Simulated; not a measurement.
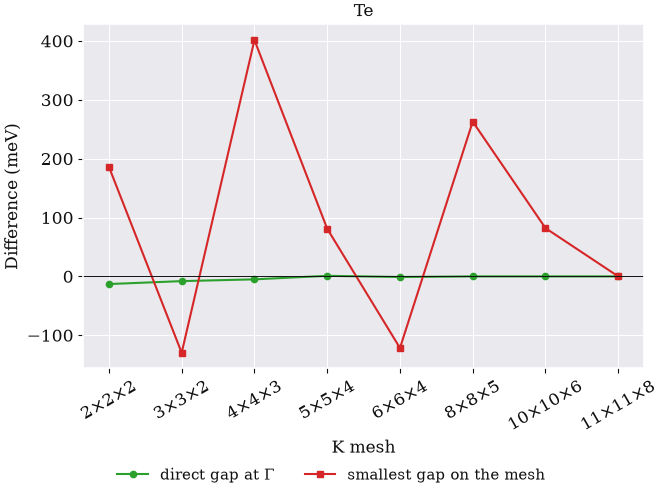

Gaps of Te, space group P1, 3 atoms in the cell, atoms moved at random, drawn with an rms of 0.05 Å (a = 4.45 Å, b = 4.45 Å, c = 5.92 Å, α = 90.00°, β = 90.00°, γ = 120.00°) as the k mesh is raised, all else fixed. The plot shows differences from the last run. Method: PBEsol, built-in PAW, no spin polarisation, no spin-orbit coupling, 420 eV cutoff, Gaussian smearing of 0.05 eV.

> Which k mesh is enough for 10 meV?

The direct gap at Γ starts −13 meV from the last run and stays within 10 meV of it from 3×3×2 on. The smallest gap on the mesh also hangs on how near the points fall to the band edges: over the last three meshes it lies between 0.237 and 0.500 eV, so it isn't settled to 10 meV.

| k mesh | direct gap at Γ (eV) | smallest gap on the mesh (eV) |
| --- | --- | --- |
| 2×2×2 | 1.842 | 0.423 |
| 3×3×2 | 1.847 | 0.107 |
| 4×4×3 | 1.850 | 0.639 |
| 5×5×4 | 1.856 | 0.318 |
| 6×6×4 | 1.854 | 0.115 |
| 8×8×5 | 1.855 | 0.500 |
| 10×10×6 | 1.855 | 0.319 |
| 11×11×8 | 1.855 | 0.237 |

Spin-orbit coupling is left out, which matters for Te. The PAW data sets were made with another functional. LDA, GGA and most meta-GGA functionals understate gaps.

Timing: 8 timed runs behind this took 0.68 to 32 s of wall time each (median 4.5 s), on 2 threads of Intel Xeon Platinum 8488C (Sapphire Rapids). Launch command: `dft run input.yaml --threads 2 --pin off --max-ram 5632MiB --backend cpu --events-out ev --progress --plain --runs-dir out`. The hosts were shared with other jobs. The program was a development build.
